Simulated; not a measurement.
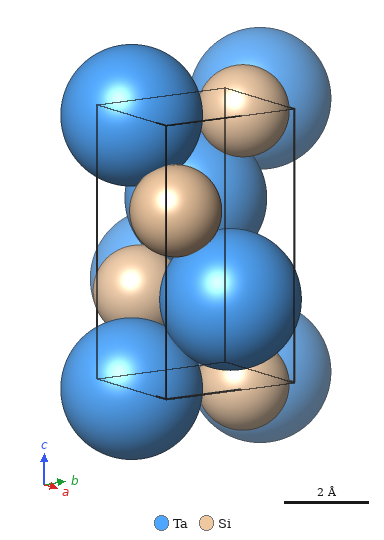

Structure drawing (space-filling), viewed slightly off an axis. The frame is the conventional unit cell; atoms at its boundary are shown with their periodic copies. Cell: a = 4.78 Å, b = 4.78 Å, c = 6.55 Å, α = 90.00°, β = 90.00°, γ = 120.00°.

The model was built from a structure as deposited in the Crystallography Open Database. Earlier steps of the study, as a rule a relaxation of our own, may have changed the cell and positions, so they can lie some per cent off the listed ones. An electronic-structure calculation with the program was run on it.

Question: Notes on the structure:

Answer: The solid is TaSi$_{2}$. Symmetry: P6_422 (No. 181), primitive hexagonal lattice. One cell contains 3 Ta, 6 Si, 9 atoms in all.

The calculation used an electronic-structure code, DFT r2SCAN, scalar-relativistic, plane waves, PAW, with a basis cut at 500 eV, the zone sampled with 12×12×6 points, Gaussian smearing of 0.1 eV, no spin polarisation.

Question: Is it conducting or gapped at this level?

Answer: No gap: in this calculation bands cross the Fermi level.

Question: What are the atomic charges by Bader's partition?

Answer: Ta +0.95 e; Si -0.48 e.

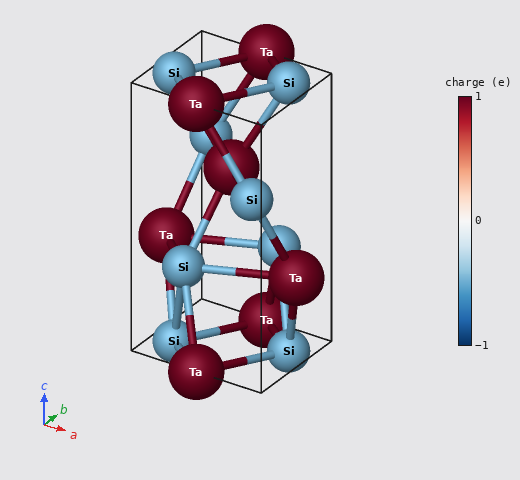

The atoms coloured by those charges. The run's cell of 9 atoms is drawn.

Question: Are forces and stress small enough to call this relaxed?

Answer: Yes. All forces vanish to within 0.01 eV/Å. The pressure is 0.0 GPa, close to zero.

Cost: the r2SCAN single point behind this (9 atoms in its input) took 88 s on 2 threads of AMD EPYC 9R45 (Zen 5), with a peak memory of 1.4 GiB. Launch command: `dft run input.yaml --threads 2 --pin off --max-ram 5120MiB --backend cpu --events-out ev --progress --plain --runs-dir out`. The host was shared, so the time is rough. The program was a development build.
